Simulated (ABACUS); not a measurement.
## Run report: KCl, geometry relaxation (part 2 of 2)

Continued. System: KCl (Fm-3m, 2 atoms in the cell). Method: Kohn-Sham DFT of a periodic cell, PBE, SG15 ONCV 1.2 PBE, no spin polarisation (ABACUS 3.10.1); cutoff 1006.82 eV, 6×6×6 k-mesh, fermi-dirac of 0.05 eV. The structure derives from an entry of the Crystallography Open Database.

Geometry of the input (Å; fractional positions):
```
0.0000  3.1465  3.1465
3.1465  0.0000  3.1465
3.1465  3.1465  0.0000
K  0.0000  0.0000  0.0000
Cl 0.5000  0.5000  0.5000
```

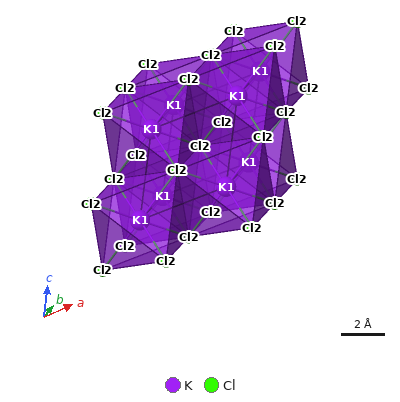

*The geometry at step 1 of the log (polyhedral view of the cell of the calculation, seen slightly off an axis; polyhedra are completed across the faces of the cell; atoms are numbered from 1 in the order of the input).*

## Log, continued
```
------------------------------------------------------------------------------------------
                        K1         0.0000000000         0.0000000000         0.0000000000
                       Cl1         0.0000000000         0.0000000000         0.0000000000
------------------------------------------------------------------------------------------

----------------------------------------------------------------
 TOTAL-STRESS (KBAR)
----------------------------------------------------------------
         7.4328610832        -0.0000000000         0.0000000000
         0.0000000000         7.4328610832        -0.0000000000
         0.0000000000        -0.0000000000         7.4328610832
----------------------------------------------------------------
 TOTAL-PRESSURE: 7.432861 KBAR

 Largest gradient in force is 0.000000 eV/A.
 Threshold is 0.005000 eV/A.

 Largest gradient in stress is 7.432861 kbar.
 Threshold is 1.000000 kbar.

 Relaxation is not converged yet!
DIRECT COORDINATES
    atom                   x                   y                   z     mag                  vx                  vy                  vz
taud_K1            0.0000000000        0.0000000000        0.0000000000  0.0000        0.0000000000        0.0000000000        0.0000000000
taud_Cl1            0.5000000000        0.5000000000        0.5000000000  0.0000        0.0000000000        0.0000000000        0.0000000000

                          Volume (Bohr^3) = 429.613492
                             Volume (A^3) = 63.662075

 Lattice vectors: (Cartesian coordinate: in unit of a_0)
            -0.000000           +3.169206           +3.169206
            +3.169206           -0.000000           +3.169206
            +3.169206           +3.169206           +0.000000
 Reciprocal vectors: (Cartesian coordinate: in unit of 2 pi/a_0)
            -0.157768           +0.157768           +0.157768
            +0.157768           -0.157768           +0.157768
            +0.157768           +0.157768           -0.157768

 -------------------------------------------
 STEP OF RELAXATION : 2
 -------------------------------------------

[... set-up of the moved cell ...]

 PW ALGORITHM --------------- ION=   2  ELEC=   1--------------------------------
 Notice: Threshold on eigenvalues was too large.
 hsover_error=0.160000 > DRHO=0.000015
 Origin diag ethr = 0.010000
 New diag ethr = 0.000000

 Density error is 0.000040971264
                          Error Threshold = 0.000000093909
----------------------------------------------------------
     Energy           Rydberg                 eV
----------------------------------------------------------
 E_KohnSham     -87.3066825686       -1187.8683564098
 E_Harris       -87.3096550791       -1187.9087994897
 E_Fermi        0.1369128857         1.8627953747
----------------------------------------------------------

[... 3 further cycles ...]
 PW ALGORITHM --------------- ION=   2  ELEC=   5--------------------------------

 Density error is 0.000000000257
                          Error Threshold = 0.000000000069
----------------------------------------------------------
     Energy           Rydberg                 eV
----------------------------------------------------------
 E_KohnSham     -87.3067106648       -1187.8687386790
 E_KS(sigma->0) -87.3067106648       -1187.8687386790
 E_Harris       -87.3067259652       -1187.8689468519
 E_band         -9.8596556666        -134.1474973837
 E_one_elec     -32.0693447628       -436.3258199011
 E_Hartree      20.5611640558        279.7489886712
 E_xc           -14.5740459826       -198.2900682773
 E_Ewald        -61.2244839752       -833.0018391717
 E_entropy(-TS) -0.0000000000        -0.0000000000
 E_descf        0.0000000000         0.0000000000
 E_exx          0.0000000000         0.0000000000
 E_Fermi        0.1362115601         1.8532533507
----------------------------------------------------------

 charge density convergence is achieved
 final etot is -1187.86873867901 eV
 EFERMI = 1.85325335074 eV

 STATE ENERGY(eV) AND OCCUPATIONS    NSPIN == 1
[... levels at 4 further k points ...]

------------------------------------------------------------------------------------------
 TOTAL-FORCE (eV/Angstrom)
------------------------------------------------------------------------------------------
                        K1         0.0000000000         0.0000000000         0.0000000000
                       Cl1         0.0000000000         0.0000000000         0.0000000000
------------------------------------------------------------------------------------------

----------------------------------------------------------------
 TOTAL-STRESS (KBAR)
----------------------------------------------------------------
         3.3672400160         0.0000000000        -0.0000000000
         0.0000000000         3.3672400160        -0.0000000000
         0.0000000000        -0.0000000000         3.3672400160
----------------------------------------------------------------
 TOTAL-PRESSURE: 3.367240 KBAR

 Largest gradient in force is 0.000000 eV/A.
 Threshold is 0.005000 eV/A.

 Largest gradient in stress is 3.367240 kbar.
 Threshold is 1.000000 kbar.

 Relaxation is not converged yet!
DIRECT COORDINATES
    atom                   x                   y                   z     mag                  vx                  vy                  vz
taud_K1            0.0000000000        0.0000000000        0.0000000000  0.0000        0.0000000000        0.0000000000        0.0000000000
taud_Cl1            0.5000000000        0.5000000000        0.5000000000  0.0000        0.0000000000        0.0000000000        0.0000000000

                          Volume (Bohr^3) = 438.642502
                             Volume (A^3) = 65.000035

 Lattice vectors: (Cartesian coordinate: in unit of a_0)
            -0.000000           +3.191254           +3.191254
            +3.191254           -0.000000           +3.191254
            +3.191254           +3.191254           +0.000000
 Reciprocal vectors: (Cartesian coordinate: in unit of 2 pi/a_0)
            -0.156678           +0.156678           +0.156678
            +0.156678           -0.156678           +0.156678
            +0.156678           +0.156678           -0.156678

 -------------------------------------------
 STEP OF RELAXATION : 3
 -------------------------------------------

[... set-up of the moved cell ...]

 PW ALGORITHM --------------- ION=   3  ELEC=   1--------------------------------
 Notice: Threshold on eigenvalues was too large.
 hsover_error=0.160000 > DRHO=0.000010
 Origin diag ethr = 0.010000
 New diag ethr = 0.000000

 Density error is 0.000000025838
                          Error Threshold = 0.000000065227
----------------------------------------------------------
     Energy           Rydberg                 eV
----------------------------------------------------------
 E_KohnSham     -87.3075551818       -1187.8802289214
 E_Harris       -87.3067151117       -1187.8687991813
 E_Fermi        0.1194716610         1.6254953395
----------------------------------------------------------

 PW ALGORITHM --------------- ION=   3  ELEC=   2--------------------------------

 Density error is 0.000000023744
                          Error Threshold = 0.000000000161
----------------------------------------------------------
     Energy           Rydberg                 eV
----------------------------------------------------------
 E_KohnSham     -87.3068059984       -1187.8700357592
 E_Harris       -87.3076591007       -1187.8816428116
 E_Fermi        0.1194520813         1.6252289441
----------------------------------------------------------

 PW ALGORITHM --------------- ION=   3  ELEC=   3--------------------------------

 Density error is 0.000000001403
                          Error Threshold = 0.000000000148
----------------------------------------------------------
     Energy           Rydberg                 eV
----------------------------------------------------------
 E_KohnSham     -87.3068060071       -1187.8700358776
 E_KS(sigma->0) -87.3068060071       -1187.8700358775
 E_Harris       -87.3067310345       -1187.8690158226
 E_band         -10.0365399868       -136.5541320251
 E_one_elec     -32.7431952505       -445.4940261333
 E_Hartree      20.8047899281        283.0636887155
 E_xc           -14.5669137103       -198.1930287349
 E_Ewald        -60.8014869744       -827.2466697248
 E_entropy(-TS) -0.0000000000        -0.0000000001
 E_descf        0.0000000000         0.0000000000
 E_exx          0.0000000000         0.0000000000
 E_Fermi        0.1194282873         1.6249052102
----------------------------------------------------------

 charge density convergence is achieved
 final etot is -1187.87003587758 eV
 EFERMI = 1.62490521020 eV

 STATE ENERGY(eV) AND OCCUPATIONS    NSPIN == 1
 1/4 kpoint (Cartesian) = 0.00000 0.00000 0.00000 (4573 pws)
       1     -26.726783       0.009259
       2     -11.473974       0.009259
       3     -10.187566       0.009259
       4     -10.187566       0.009259
       5     -10.187566       0.009259
       6       0.572966       0.009259
       7       0.572966       0.009259
       8       0.572966       0.009259
       9       5.624125       0.000000
      10       8.956921       0.000000
      11       8.956921       0.000000
      12       8.956921       0.000000

 2/4 kpoint (Cartesian) = 0.02611 0.02611 0.02611 (4510 pws)
       1     -26.724664       0.074074
       2     -11.522569       0.074074
       3     -10.189642       0.074074
       4     -10.189642       0.074074
       5     -10.127109       0.074074
       6       0.281775       0.074074
       7       0.496121       0.074074
       8       0.496121       0.074074
       9       6.234255       0.000000
      10       8.774616       0.000000
      11       9.282781       0.000000
      12       9.282781       0.000000

 3/4 kpoint (Cartesian) = 0.05223 0.05223 0.05223 (4546 pws)
       1     -26.720432       0.074074
       2     -11.609130       0.074074
       3     -10.193768       0.074074
       4     -10.193768       0.074074
       5     -10.016385       0.074074
       6      -0.199300       0.074074
       7       0.349910       0.074074
       8       0.349910       0.074074
       9       7.460067       0.000000
      10       8.763534       0.000000
      11      10.159450       0.000000
      12      10.159450       0.000000

 4/4 kpoint (Cartesian) = 0.07834 0.07834 0.07834 (4512 pws)
       1     -26.718311       0.037037
       2     -11.648332       0.037037
       3     -10.195818       0.037037
       4     -10.195818       0.037037
       5      -9.964866       0.037037
       6      -0.407045       0.037037
       7       0.280168       0.037037
       8       0.280168       0.037037
       9       8.059320       0.000000
      10       9.004052       0.000000
      11      10.931522       0.000000
      12      10.931522       0.000000

------------------------------------------------------------------------------------------
 TOTAL-FORCE (eV/Angstrom)
------------------------------------------------------------------------------------------
                        K1         0.0000000000         0.0000000000         0.0000000000
                       Cl1         0.0000000000         0.0000000000         0.0000000000
------------------------------------------------------------------------------------------

----------------------------------------------------------------
 TOTAL-STRESS (KBAR)
----------------------------------------------------------------
        -0.1639725388        -0.0000000000         0.0000000000
        -0.0000000000        -0.1639725388         0.0000000000
        -0.0000000000         0.0000000000        -0.1639725388
----------------------------------------------------------------
 TOTAL-PRESSURE: -0.163973 KBAR

 Largest gradient in force is 0.000000 eV/A.
 Threshold is 0.005000 eV/A.

 Largest gradient in stress is 0.163973 kbar.
 Threshold is 1.000000 kbar.

 Relaxation is converged!

 --------------------------------------------
 !FINAL_ETOT_IS -1187.8700358775827226 eV
 --------------------------------------------
```

## Standard output
```
ABACUS v3.10.1

               Atomic-orbital Based Ab-initio Computation at UStc

%%%%%%%%%%%%%%%%%%%%%%%%%%%%%%%%%%%%%%%%%%%%%%%%%%%%%%%%%%%%%%%%%%%%%%%%%%%%%%%%%%%%%%%%%%%%%%%%%%%%%%%%%
 Warning: the number of valence electrons in pseudopotential > 1 for K: [Ar] 4s1
 Pseudopotentials with additional electrons can yield (more) accurate outcomes, but may be less efficient.
 If you're confident that your chosen pseudopotential is appropriate, you can safely ignore this warning.
%%%%%%%%%%%%%%%%%%%%%%%%%%%%%%%%%%%%%%%%%%%%%%%%%%%%%%%%%%%%%%%%%%%%%%%%%%%%%%%%%%%%%%%%%%%%%%%%%%%%%%%%%

 UNIFORM GRID DIM        : 48 * 48 * 48
 UNIFORM GRID DIM(BIG)   : 48 * 48 * 48
 ---------------------------------------------------------
 Cell relaxation calculations
 ---------------------------------------------------------
 SPIN    KPOINTS         PROCESSORS  THREADS
 1       16              4           4
 ---------------------------------------------------------
 Use plane wave basis
 ---------------------------------------------------------
 ELEMENT NATOM       XC
 K       1
 Cl      1
 ---------------------------------------------------------
 Initial plane wave basis and FFT box
 ---------------------------------------------------------
 -------------------------------------------
 STEP OF RELAXATION : 1
 -------------------------------------------
 START CHARGE      : atomic
 ITER       ETOT/eV          EDIFF/eV         DRHO
 DA1     -1.18712624e+03   0.00000000e+00   1.6846e-01
 DA2     -1.18783453e+03  -7.08290683e-01   1.3011e-02
 DA3     -1.18786155e+03  -2.70140984e-02   1.1465e-03
 DA4     -1.18786397e+03  -2.42502084e-03   4.1134e-05
 DA5     -1.18786418e+03  -2.07060948e-04   1.0950e-06
 DA6     -1.18786419e+03  -8.91161281e-06   1.8286e-08
 DA7     -1.18786419e+03  -2.44526425e-07   4.4960e-09
----------------------------------------------------------------
 TOTAL-STRESS (KBAR)
----------------------------------------------------------------
         7.4328610832        -0.0000000000         0.0000000000
         0.0000000000         7.4328610832        -0.0000000000
         0.0000000000        -0.0000000000         7.4328610832
----------------------------------------------------------------
 TOTAL-PRESSURE: 7.432861 KBAR

 ETOT DIFF (eV)       : 0.000000
 LARGEST GRAD (eV/A)  : 0.000000
 -------------------------------------------
 STEP OF RELAXATION : 2
 -------------------------------------------
 ITER       ETOT/eV          EDIFF/eV         DRHO
 DA1     -1.18786836e+03   0.00000000e+00   4.0971e-05
 DA2     -1.18786868e+03  -3.26166852e-04   3.5449e-06
 DA3     -1.18786874e+03  -5.36206479e-05   1.2080e-07
 DA4     -1.18786874e+03  -2.37701122e-06   1.0992e-08
 DA5     -1.18786874e+03  -1.04686471e-07   2.5712e-10
----------------------------------------------------------------
 TOTAL-STRESS (KBAR)
----------------------------------------------------------------
         3.3672400160         0.0000000000        -0.0000000000
         0.0000000000         3.3672400160        -0.0000000000
         0.0000000000        -0.0000000000         3.3672400160
----------------------------------------------------------------
 TOTAL-PRESSURE: 3.367240 KBAR

 ETOT DIFF (eV)       : -0.004551
 LARGEST GRAD (eV/A)  : 0.000000
 -------------------------------------------
 STEP OF RELAXATION : 3
 -------------------------------------------
 ITER       ETOT/eV          EDIFF/eV         DRHO
 DA1     -1.18788023e+03   0.00000000e+00   2.5838e-08
 DA2     -1.18787004e+03   1.01931622e-02   2.3744e-08
 DA3     -1.18787004e+03  -1.18341716e-07   1.4026e-09
----------------------------------------------------------------
 TOTAL-STRESS (KBAR)
----------------------------------------------------------------
        -0.1639725388        -0.0000000000         0.0000000000
        -0.0000000000        -0.1639725388         0.0000000000
        -0.0000000000         0.0000000000        -0.1639725388
----------------------------------------------------------------
 TOTAL-PRESSURE: -0.163973 KBAR

 ETOT DIFF (eV)       : -0.001297
 LARGEST GRAD (eV/A)  : 0.000000
```

## Trajectory as extended XYZ (Å, eV, eV/Å), 3 frames, from step=0 to step=2
```
2
Lattice="0.0000 3.1465 3.1465 3.1465 0.0000 3.1465 3.1465 3.1465 0.0000" Properties=species:S:1:pos:R:3:forces:R:3 step=0 energy=-1187.86419 pressure_GPa=0.74
K     0.0000    0.0000    0.0000    0.0000   0.0000   0.0000
Cl    3.1465    3.1465    3.1465    0.0000   0.0000   0.0000
2
Lattice="-0.0000 3.1692 3.1692 3.1692 -0.0000 3.1692 3.1692 3.1692 0.0000" Properties=species:S:1:pos:R:3:forces:R:3 step=1 energy=-1187.86874 pressure_GPa=0.34
K     0.0000    0.0000    0.0000    0.0000   0.0000   0.0000
Cl    3.1692    3.1692    3.1692    0.0000   0.0000   0.0000
2
Lattice="-0.0000 3.1913 3.1913 3.1913 -0.0000 3.1913 3.1913 3.1913 0.0000" Properties=species:S:1:pos:R:3:forces:R:3 step=2 energy=-1187.87004 pressure_GPa=-0.02
K     0.0000    0.0000    0.0000    0.0000   0.0000   0.0000
Cl    3.1913    3.1913    3.1913    0.0000   0.0000   0.0000
```

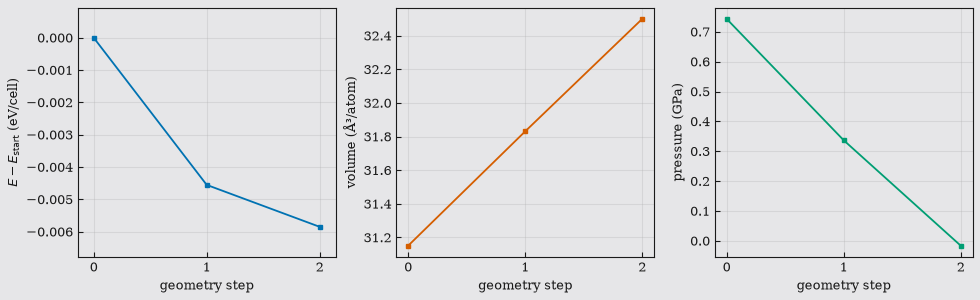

*Progress of the relaxation, step by step (steps are counted from 0).*

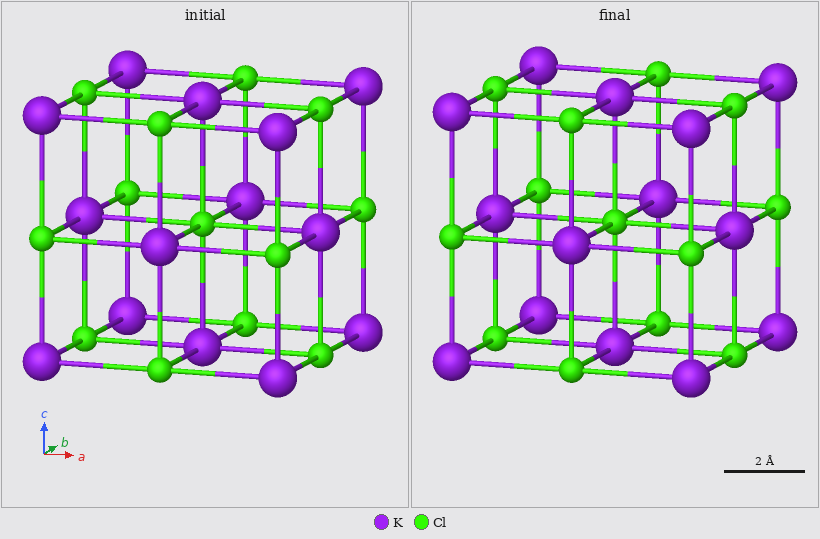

*Before (left) and after (right) the relaxation, at one scale (ball-and-stick view of the cell 4 times as large as that of the calculation, set on its symmetry axes, seen slightly off an axis).*

No atom moves by more than 0.005 Å relative to the cell. The volume changes by +4.3 %, with a = b = c 6.293 → 6.383 Å (+1.4 %). Among the contacts that change: K1–Cl2 3.146 → 3.191 Å. The space group stays Fm-3m (No. 225). The energy falls by 5.8 meV per cell of the calculation in 2 geometry steps. All forces vanish by symmetry, so only the cell relaxes. Pressure: 0.74 GPa at the start and −0.02 GPa at the end. (Atoms are counted from 1 in the order of the input.)
